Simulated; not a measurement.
Geometry relaxation, with input and output: Al23CuAs24 (part 4 of 4)

Continued. System: Al23CuAs24 (defect cell, 48 atoms in the cell). Method: DFT PBE, scalar-relativistic, plane waves, PAW, spin-polarised; cutoff 420 eV, 2×2×2 k-mesh, Gaussian smearing of 0.01 eV, collinear spins. The structure derives from a Materials Project entry. It belongs to a series of runs on one base structure; here: Cu on a Al site (b), charge +0, atoms relaxed at the host's cell.

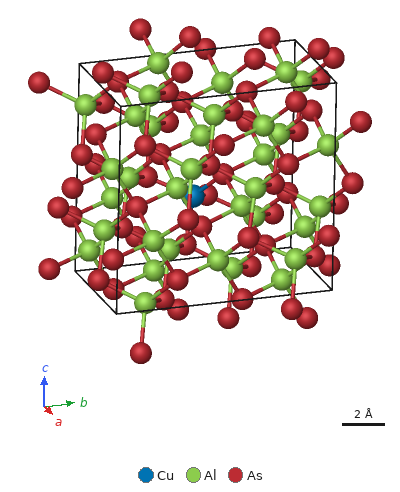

Figure 1. The geometry at step 6 of the log (ball-and-stick view of the cell of the calculation, seen slightly off an axis; bonded neighbours outside the cell are drawn too).

Output, continued:
```
--- Löwdin populations: 48 sites ---
  site symbol       q [e]    m [muB]
     0     Cu     18.3236     0.0703
     1     Al      2.6025     0.0035
     2     Al      2.6123     0.0018
     3     Al      2.6123     0.0018
     4     Al      2.6024     0.0005
     5     Al      2.6134     0.0019
     6     Al      2.6123     0.0018
     7     Al      2.6024     0.0005
     8     Al      2.6134     0.0019
     9     Al      2.6024     0.0005
    10     Al      2.6134     0.0019
    11     Al      2.6085     0.0028
    12     Al      2.6059     0.0025
    13     Al      2.5997     0.0000
    14     Al      2.6059     0.0025
    15     Al      2.5997     0.0000
    16     Al      2.5998    -0.0004
    17     Al      2.5998    -0.0004
    18     Al      2.5998    -0.0004
    19     Al      2.6108    -0.0013
    20     Al      2.6059     0.0025
    21     Al      2.5997     0.0000
    22     Al      2.6108    -0.0013
    23     Al      2.6108    -0.0013
    24     As     15.4839     0.0140
    25     As     15.3419     0.0037
    26     As     15.3393     0.0041
    27     As     15.3393     0.0041
    28     As     15.3420     0.0047
    29     As     15.3365     0.0068
    30     As     15.3393     0.0041
    31     As     15.3420     0.0047
    32     As     15.3365     0.0068
    33     As     15.3420     0.0047
    34     As     15.3365     0.0068
    35     As     15.3298     0.0105
    36     As     15.3329     0.0134
    37     As     15.3309     0.0116
    38     As     15.3329     0.0134
    39     As     15.3309     0.0116
    40     As     15.3364     0.0058
    41     As     15.3364     0.0058
    42     As     15.3364     0.0058
    43     As     15.3823     0.0759
    44     As     15.3329     0.0134
    45     As     15.3309     0.0116
    46     As     15.3823     0.0759
    47     As     15.3823     0.0759
  spilling = 0.003070 (of n_electrons = 448.000000)
```

Trajectory as extended XYZ (Å, eV, eV/Å), 4 of the 9 frames kept, from step=1 to step=9:
```
48
Lattice="4.0417 7.0003 6.6412 -8.0833 0.0000 6.6412 4.0417 -7.0003 6.6412" Properties=species:S:1:pos:R:3:forces:R:3 step=1 energy=-135555.64390
Cu   -2.0208   -1.1667    6.6458    0.0000   0.0000   0.0398
Al   -2.0208   -1.1667   13.2870    0.0000   0.0000  -0.0014
Al   -4.0417    2.3335    6.6458    0.1113  -0.0897  -0.0135
Al    2.0208   -1.1667    6.6458   -0.1334  -0.0515  -0.0135
Al    4.0417   -4.6669    6.6458    0.0006  -0.0049   0.0020
Al    0.0000    2.3335    6.6458   -0.1095  -0.0794  -0.0209
Al    0.0000    2.3335   13.2870    0.0221   0.1412  -0.0135
Al    2.0208   -1.1667   13.2870    0.0039   0.0030   0.0020
Al   -6.0625   -1.1667    6.6458    0.1235  -0.0551  -0.0209
Al    4.0417    2.3335    6.6458   -0.0046   0.0019   0.0020
Al    0.0000   -4.6669    6.6458   -0.0140   0.1345  -0.0209
Al    2.0208    5.8336    6.6458    0.0000   0.0000   0.0535
Al    0.0000   -2.3335    9.9664   -0.1112   0.0565  -0.0491
Al   -4.0417    4.6669    9.9664    0.0137  -0.0182   0.0074
Al   -2.0208    1.1667    9.9664    0.0067  -0.1246  -0.0491
Al    4.0417   -2.3335    9.9664   -0.0226  -0.0028   0.0074
Al    2.0208    1.1667    3.3252    0.0131  -0.0076  -0.0077
Al    2.0208    1.1667    9.9664   -0.0131  -0.0075  -0.0077
Al   -2.0208   -5.8336    9.9664    0.0000   0.0151  -0.0077
Al    0.0000    4.6669    9.9664   -0.0132  -0.0227   0.1406
Al   -4.0417   -2.3335    9.9664    0.1046   0.0681  -0.0491
Al    6.0625    1.1667    9.9664    0.0089   0.0209   0.0074
Al   -2.0208    1.1667    3.3252   -0.0131   0.0228   0.1406
Al    0.0000   -2.3335    3.3252    0.0262  -0.0001   0.1406
As   -2.0208   -1.1667    9.1336    0.0000   0.0000  -0.3342
As   -2.0208   -1.1667   15.7748    0.0000   0.0000  -0.0107
As   -4.0417    2.3335    9.1336   -0.0210   0.0280   0.0059
As    2.0208   -1.1667    9.1336    0.0348   0.0042   0.0059
As    4.0417   -4.6669    9.1336    0.0177   0.0145  -0.0174
As    0.0000    2.3335    9.1336    0.0235   0.0038  -0.0102
As    0.0000    2.3335   15.7748   -0.0138  -0.0322   0.0059
As    2.0208   -1.1667   15.7748   -0.0214   0.0081  -0.0174
As   -6.0625   -1.1667    9.1336   -0.0151   0.0184  -0.0102
As    4.0417    2.3335    9.1336    0.0037  -0.0226  -0.0174
As    0.0000   -4.6669    9.1336   -0.0084  -0.0223  -0.0102
As    2.0208    5.8336    9.1336    0.0000   0.0000  -0.0682
As    0.0000   -2.3335   12.4542    0.0117   0.0264   0.0177
As   -4.0417    4.6669   12.4542   -0.0352  -0.0056  -0.0318
As   -2.0208    1.1667   12.4542   -0.0287  -0.0031   0.0177
As    4.0417   -2.3335   12.4542    0.0128   0.0333  -0.0318
As    2.0208    1.1667    5.8130    0.0212   0.0131  -0.0060
As    2.0208    1.1667   12.4542    0.0008  -0.0249  -0.0060
As   -2.0208   -5.8336   12.4542   -0.0219   0.0118  -0.0060
As    0.0000    4.6669   12.4542    0.2728   0.1642   0.0900
As   -4.0417   -2.3335   12.4542    0.0170  -0.0233   0.0177
As    6.0625    1.1667   12.4542    0.0225  -0.0277  -0.0318
As   -2.0208    1.1667    5.8130    0.0058  -0.3183   0.0900
As    0.0000   -2.3335    5.8130   -0.2786   0.1541   0.0900
48
Lattice="4.0417 7.0003 6.6412 -8.0833 0.0000 6.6412 4.0417 -7.0003 6.6412" Properties=species:S:1:pos:R:3:forces:R:3 step=4 energy=-135555.70670 accepted=F
Cu   -2.0208   -1.1667    6.7062    0.0000   0.0000   0.0502
Al   -2.0208   -1.1667   13.3194    0.0000   0.0000  -0.0358
Al   -4.0076    2.2967    6.6425   -0.0092  -0.0122   0.0353
Al    1.9720   -1.1779    6.6425   -0.0060   0.0140   0.0353
Al    4.0505   -4.6738    6.6472    0.0016   0.0077   0.0232
Al   -0.0422    2.3056    6.6318    0.0264  -0.0312   0.0495
Al    0.0148    2.3813   13.2836    0.0151  -0.0019   0.0353
Al    2.0224   -1.1556   13.2883   -0.0075  -0.0024   0.0232
Al   -6.0172   -1.1894    6.6318    0.0138   0.0385   0.0495
Al    4.0313    2.3292    6.6472    0.0059  -0.0053   0.0232
Al   -0.0030   -4.6164    6.6318   -0.0402  -0.0073   0.0495
Al    2.0208    5.8336    6.6418    0.0000   0.0000  -0.0134
Al   -0.0412   -2.3117    9.9886   -0.0124   0.0028  -0.0036
Al   -4.0325    4.6595    9.9578    0.0079  -0.0221   0.0105
Al   -2.0190    1.1202    9.9886    0.0038  -0.0121  -0.0036
Al    4.0307   -2.3376    9.9578   -0.0231   0.0042   0.0105
Al    2.0323    1.1579    3.3123   -0.0125  -0.0050   0.0271
Al    2.0074    1.1612    9.9535    0.0019   0.0133   0.0271
Al   -2.0189   -5.8192    9.9535    0.0106  -0.0083   0.0271
Al   -0.0038    4.6611    9.9838    0.0372   0.0055   0.0153
Al   -4.0022   -2.3086    9.9886    0.0086   0.0093  -0.0036
Al    6.0644    1.1783    9.9578    0.0152   0.0179   0.0105
Al   -2.0239    1.1729    3.3426   -0.0138  -0.0350   0.0153
Al    0.0069   -2.3338    3.3426   -0.0234   0.0295   0.0153
As   -2.0208   -1.1667    9.0641    0.0000   0.0000   0.2290
As   -2.0208   -1.1667   15.7954    0.0000   0.0000  -0.0200
As   -4.0253    2.3222    9.1335    0.0012  -0.0185  -0.0239
As    2.0029   -1.1752    9.1335   -0.0166   0.0082  -0.0239
As    4.0476   -4.6714    9.1315   -0.0103  -0.0247  -0.0232
As   -0.0182    2.3251    9.1261   -0.0005   0.0056  -0.0288
As    0.0016    2.3532   15.7747    0.0154   0.0103  -0.0239
As    2.0217   -1.1593   15.7727    0.0265   0.0034  -0.0232
As   -6.0461   -1.1783    9.1261   -0.0046  -0.0032  -0.0288
As    4.0348    2.3305    9.1315   -0.0162   0.0213  -0.0232
As    0.0018   -4.6470    9.1261    0.0051  -0.0024  -0.0288
As    2.0208    5.8336    9.1121    0.0000   0.0000   0.0511
As    0.0028   -2.3431   12.4764    0.0230  -0.0508  -0.0325
As   -4.0297    4.6616   12.4413    0.0253   0.0284   0.0217
As   -2.0139    1.1739   12.4764    0.0325   0.0453  -0.0325
As    4.0311   -2.3411   12.4413    0.0119  -0.0361   0.0217
As    2.0080    1.1627    5.8026   -0.0025  -0.0074   0.0010
As    2.0238    1.1798   12.4438   -0.0052   0.0059   0.0010
As   -2.0109   -5.8427   12.4438    0.0077   0.0015   0.0010
As    0.1062    4.7242   12.4569   -0.2009  -0.1137  -0.1586
As   -4.0514   -2.3310   12.4764   -0.0555   0.0055  -0.0325
As    6.0611    1.1797   12.4413   -0.0372   0.0077   0.0217
As   -2.0244    1.0461    5.8157    0.0020   0.2308  -0.1586
As   -0.1027   -2.2701    5.8157    0.1989  -0.1171  -0.1586
48
Lattice="4.0417 7.0003 6.6412 -8.0833 0.0000 6.6412 4.0417 -7.0003 6.6412" Properties=species:S:1:pos:R:3:forces:R:3 step=6 energy=-135555.68269 accepted=F
Cu   -2.0208   -1.1667    6.7616    0.0000   0.0000  -0.2861
Al   -2.0208   -1.1667   13.3315    0.0000   0.0000  -0.0651
Al   -4.0015    2.2752    6.6574    0.0401  -0.0453  -0.0516
Al    1.9503   -1.1724    6.6574   -0.0593  -0.0121  -0.0516
Al    4.0468   -4.6728    6.6511   -0.0091  -0.0258  -0.0431
Al   -0.0466    2.2817    6.6298   -0.0312  -0.0186  -0.0535
Al    0.0304    2.3974   13.2986    0.0192   0.0574  -0.0516
Al    2.0234   -1.1593   13.2922    0.0270   0.0050  -0.0431
Al   -5.9944   -1.1813    6.6298    0.0317  -0.0177  -0.0535
Al    4.0340    2.3320    6.6511   -0.0178   0.0208  -0.0431
Al   -0.0215   -4.6006    6.6298   -0.0005   0.0363  -0.0535
Al    2.0208    5.8336    6.6242    0.0000   0.0000  -0.0908
Al   -0.0563   -2.3060   10.0232    0.0852  -0.0550  -0.1004
Al   -4.0254    4.6524    9.9544   -0.0108  -0.0062   0.0126
Al   -2.0164    1.1043   10.0232    0.0050   0.1013  -0.1004
Al    4.0210   -2.3403    9.9544    0.0000   0.0125   0.0126
Al    2.0339    1.1503    3.3117   -0.0229  -0.0034   0.0048
Al    2.0001    1.1636    9.9529    0.0085   0.0215   0.0048
Al   -2.0132   -5.8141    9.9529    0.0144  -0.0181   0.0048
Al   -0.0033    4.6541    9.9562    0.0689   0.0273  -0.0618
Al   -3.9898   -2.2984   10.0232   -0.0903  -0.0463  -0.1004
Al    6.0669    1.1880    9.9544    0.0108  -0.0063   0.0126
Al   -2.0302    1.1760    3.3151   -0.0108  -0.0733  -0.0618
Al    0.0127   -2.3299    3.3151   -0.0581   0.0460  -0.0618
As   -2.0208   -1.1667    9.0821    0.0000   0.0000   0.3918
As   -2.0208   -1.1667   15.8046    0.0000   0.0000  -0.0003
As   -4.0173    2.3078    9.1427    0.0185  -0.0057   0.0015
As    1.9864   -1.1750    9.1427   -0.0142  -0.0132   0.0015
As    4.0522   -4.6750    9.1257   -0.0177  -0.0108   0.0259
As   -0.0303    2.3121    9.1161   -0.0035   0.0043   0.0385
As    0.0101    2.3674   15.7839   -0.0043   0.0189   0.0015
As    2.0226   -1.1535   15.7669    0.0182  -0.0099   0.0259
As   -6.0289   -1.1823    9.1161   -0.0020  -0.0052   0.0385
As    4.0293    2.3284    9.1257   -0.0005   0.0207   0.0259
As   -0.0033   -4.6300    9.1161    0.0055   0.0009   0.0385
As    2.0208    5.8336    9.0849    0.0000   0.0000   0.0968
As    0.0080   -2.3628   12.4973   -0.0519   0.0138   0.0083
As   -4.0113    4.6656   12.4370   -0.0127   0.0285   0.0487
As   -1.9994    1.1883   12.4973    0.0140  -0.0518   0.0083
As    4.0254   -2.3591   12.4370    0.0310  -0.0032   0.0487
As    2.0128    1.1603    5.7983    0.0069  -0.0028   0.0450
As    2.0193    1.1768   12.4394   -0.0059  -0.0045   0.0450
As   -2.0113   -5.8373   12.4394   -0.0010   0.0074   0.0450
As    0.1329    4.7349   12.4145   -0.2694  -0.1493   0.1096
As   -4.0711   -2.3257   12.4973    0.0379   0.0380   0.0083
As    6.0484    1.1937   12.4370   -0.0183  -0.0252   0.0487
As   -2.0283    1.0176    5.7733    0.0054   0.3080   0.1096
As   -0.1254   -2.2524    5.7733    0.2641  -0.1587   0.1096
48
Lattice="4.0417 7.0003 6.6412 -8.0833 0.0000 6.6412 4.0417 -7.0003 6.6412" Properties=species:S:1:pos:R:3:forces:R:3 step=9 energy=-135555.72874
Cu   -2.0208   -1.1667    6.7088    0.0000   0.0000  -0.0046
Al   -2.0208   -1.1667   13.3022    0.0000   0.0000  -0.0021
Al   -4.0096    2.2921    6.6531   -0.0021  -0.0023   0.0012
Al    1.9690   -1.1738    6.6531   -0.0009   0.0030   0.0012
Al    4.0415   -4.6691    6.6482    0.0006  -0.0014  -0.0013
Al   -0.0313    2.2948    6.6377    0.0037  -0.0022  -0.0005
Al    0.0198    2.3819   13.2943    0.0031  -0.0007   0.0012
Al    2.0228   -1.1657   13.2894    0.0009   0.0013  -0.0013
Al   -6.0133   -1.1745    6.6377    0.0001   0.0043  -0.0005
Al    4.0398    2.3346    6.6482   -0.0015   0.0002  -0.0013
Al   -0.0178   -4.6204    6.6377   -0.0037  -0.0021  -0.0005
Al    2.0208    5.8336    6.6395    0.0000   0.0000  -0.0052
Al   -0.0403   -2.3157    9.9900    0.0037  -0.0024  -0.0010
Al   -4.0324    4.6578    9.9598    0.0005   0.0000   0.0015
Al   -2.0161    1.1229    9.9900    0.0002   0.0044  -0.0010
Al    4.0291   -2.3369    9.9598   -0.0003  -0.0004   0.0015
Al    2.0270    1.1577    3.3192   -0.0018  -0.0005   0.0014
Al    2.0100    1.1659    9.9604    0.0005   0.0018   0.0014
Al   -2.0161   -5.8238    9.9604    0.0013  -0.0014   0.0014
Al   -0.0006    4.6577    9.9712    0.0011   0.0007  -0.0027
Al   -4.0061   -2.3074    9.9900   -0.0039  -0.0020  -0.0010
Al    6.0658    1.1793    9.9598   -0.0002   0.0004   0.0015
Al   -2.0285    1.1718    3.3301    0.0001  -0.0013  -0.0027
Al    0.0083   -2.3294    3.3301   -0.0012   0.0006  -0.0027
As   -2.0208   -1.1667    9.0875    0.0000   0.0000   0.0132
As   -2.0208   -1.1667   15.7847    0.0000   0.0000   0.0040
As   -4.0272    2.3173    9.1390    0.0023  -0.0004  -0.0023
As    1.9996   -1.1712    9.1390   -0.0015  -0.0018  -0.0023
As    4.0449   -4.6728    9.1290   -0.0008   0.0001  -0.0003
As   -0.0152    2.3216    9.1234   -0.0025   0.0003  -0.0018
As    0.0068    2.3540   15.7802   -0.0008   0.0022  -0.0023
As    2.0243   -1.1610   15.7702    0.0003  -0.0007  -0.0003
As   -6.0446   -1.1740    9.1234    0.0010  -0.0023  -0.0018
As    4.0350    2.3336    9.1290    0.0005   0.0006  -0.0003
As   -0.0026   -4.6478    9.1234    0.0015   0.0020  -0.0018
As    2.0208    5.8336    9.1130    0.0000   0.0000   0.0063
As    0.0062   -2.3562   12.4737   -0.0017   0.0014   0.0015
As   -4.0220    4.6714   12.4458   -0.0032   0.0006   0.0010
As   -2.0042    1.1834   12.4737   -0.0004  -0.0022   0.0015
As    4.0357   -2.3527   12.4458    0.0021   0.0024   0.0010
As    2.0172    1.1616    5.8067   -0.0018   0.0002  -0.0019
As    2.0182    1.1725   12.4479    0.0011   0.0015  -0.0019
As   -2.0145   -5.8342   12.4479    0.0007  -0.0017  -0.0019
As    0.0833    4.7122   12.4365   -0.0088  -0.0061   0.0013
As   -4.0644   -2.3274   12.4737    0.0021   0.0008   0.0015
As    6.0488    1.1815   12.4458    0.0011  -0.0030   0.0010
As   -2.0232    1.0720    5.7954   -0.0009   0.0106   0.0013
As   -0.0809   -2.2840    5.7954    0.0097  -0.0046   0.0013
```

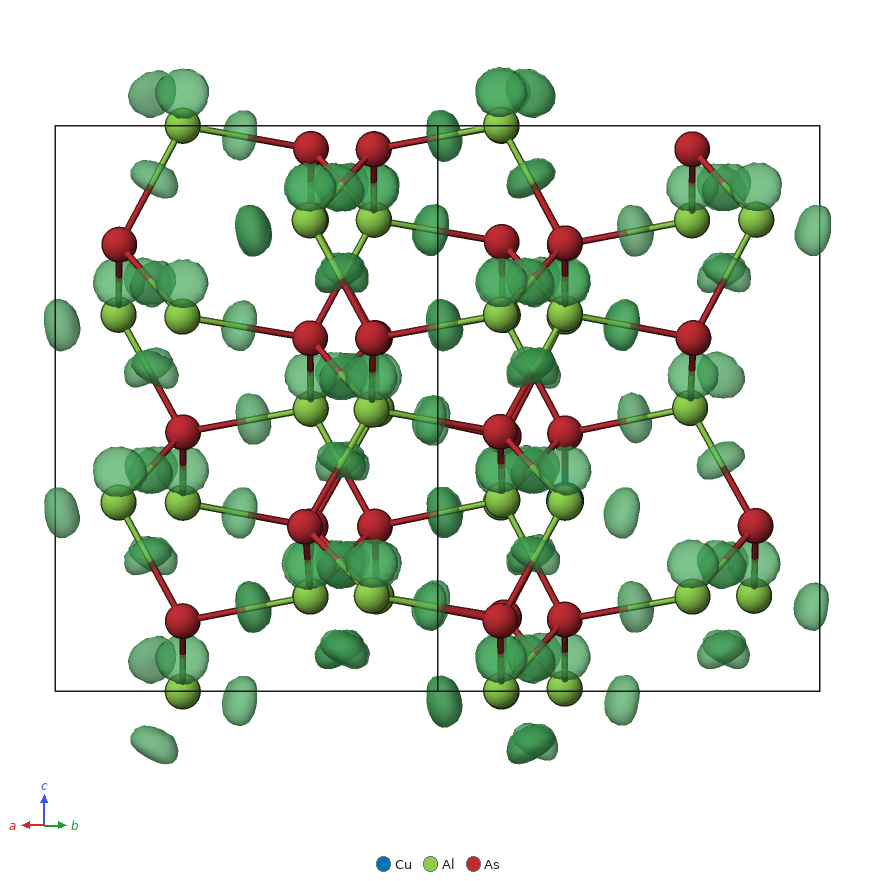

Figure 2. Isosurface of the ELF at 0.85 (green), seen along [110]. Core shells and regions of very low density are left out. Sticks mark near contacts. The outline is the calculation cell. Values along some short contacts: Cu–As (2.38 Å): the ELF is about 0.50 at the midpoint. Al–As (2.46 Å): the ELF peaks at about 0.90 between the atoms (a covalent bond). The fields are those of the smooth PAW valence density.

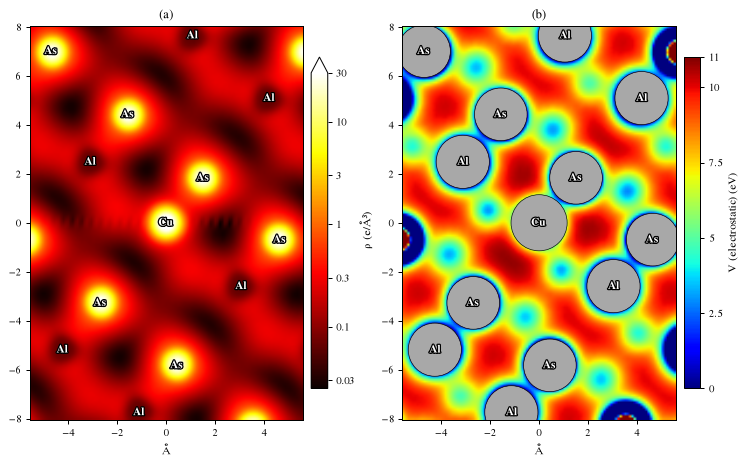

Figure 3. (a) valence electron density; (b) electrostatic potential energy of an electron on the (101̄) plane of the calculation cell. Grey discs, where drawn, cover atomic cores. The section cuts through Cu, Al and As sites. Cu–As (2.38 Å): ρ is about 0.49 e/Å³ halfway. Al–As (2.49 Å): ρ is about 0.46 e/Å³ halfway. Away from the nuclei the density in this plane falls to 0.02 e/Å³ at its lowest. Outside the cores the potential energy rises away from the atoms and is highest about 2.0 Å from the nearest atoms; outside the discs it spans about 11 eV, and its zero is arbitrary.
